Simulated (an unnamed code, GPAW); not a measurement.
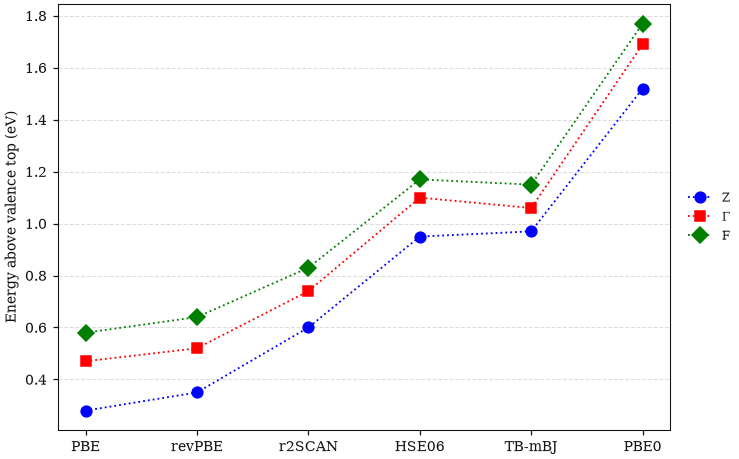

Lowest conduction level at each named k point, counted from the valence-band top at Z, by several methods on one cell of GaGeTe, space group R-3m, 6 atoms in the primitive cell; a = 4.072 Å, c = 36.015 Å (hexagonal axes). All runs are without spin-orbit coupling and carry no moments. In reduced coordinates of the cell that was run, Z is (0.5, 0.5, 0.5) and F is (0.5, 0.5, 0).

Does PBE0 shift these levels rigidly from PBE?

Answer. The shifts are +1.24 eV at Z, +1.22 eV at Γ and +1.19 eV at F, and at points that aren't plotted +1.23 eV (L): over the named points that both runs hold, a spread of 0.05 eV on a mean of 1.22 eV, so one shift describes them well.

How do the methods rank at Z?

Answer. From low to high: PBE 0.28, revPBE 0.35, r2SCAN 0.60, HSE06 0.95, TB-mBJ 0.97, PBE0 1.52 eV. Too close to rank are HSE06 against TB-mBJ (different programs, potentials and cutoffs).

Do the methods agree on which of these conduction levels is lowest?

Answer. Yes: all put it at Z.

| method | program | Z (eV) | Γ (eV) | F (eV) |
| --- | --- | --- | --- | --- |
| PBE | unnamed code | 0.28 | 0.47 | 0.58 |
| revPBE | unnamed code | 0.35 | 0.52 | 0.64 |
| r2SCAN | unnamed-code LAPW | 0.60 | 0.74 | 0.83 |
| HSE06 | unnamed code | 0.95 | 1.10 | 1.17 |
| TB-mBJ | GPAW | 0.97 | 1.06 | 1.15 |
| PBE0 | unnamed code | 1.52 | 1.69 | 1.77 |

Settings. PBE: unnamed-code PAW, 8×8×8 k mesh, 420 eV cutoff, Fermi-Dirac smearing of 0.05 eV (unnamed code). revPBE: unnamed-code PAW, 8×8×8 k mesh, 420 eV cutoff, Fermi-Dirac smearing of 0.05 eV (unnamed code). r2SCAN: all-electron LAPW, 8×8×8 k mesh, Fermi-Dirac smearing of 0.05 eV (unnamed code). HSE06: unnamed-code PAW, 6×6×6 k mesh, 420 eV cutoff, Fermi-Dirac smearing of 0.05 eV (unnamed code). TB-mBJ: GPAW PAW data sets for LDA (gpaw-data 1.2.1), 6×6×6 k mesh, 600 eV cutoff, Fermi-Dirac smearing of 0.05 eV (GPAW). PBE0: unnamed-code PAW, 6×6×6 k mesh, 420 eV cutoff, Fermi-Dirac smearing of 0.05 eV (unnamed code).

These are six of the 10 methods that were run on this cell. The runs come from different programs and meshes, which adds differences of its own. The cell is a database's computed one. Spin-orbit coupling is left out, which matters for Te and Ge. revPBE, HSE06, TB-mBJ and PBE0: the PAW data sets were made with another functional. LDA, GGA and most meta-GGA functionals understate gaps. TB-mBJ: this is a model potential built to give gaps, with no total energy. TB-mBJ: the potentials hold the d shell of Ga in the core, which widens gaps. In reduced coordinates of the cell that was run, L is (0.5, 0, 0).

Wall times with 6 atoms in the input: PBE single point in the unnamed code, 16 s on 2 threads; r2SCAN band structure in the unnamed code, 23 s on 4 threads; revPBE band structure in the unnamed code, 25 s on 2 threads; PBE0 single point in the unnamed code, 2.1 min on one NVIDIA H100 GPU, with 2 threads; HSE06 band structure in the unnamed code, 11 min on one NVIDIA H100 GPU, with 2 threads. They ran on 2 to 4 threads of various AMD EPYC, Arm Neoverse and Intel Xeon processors, plus one NVIDIA H100 GPU for 2 of the runs. Each time covers all that its run computed. The hosts were shared, and the unnamed code was a development build.
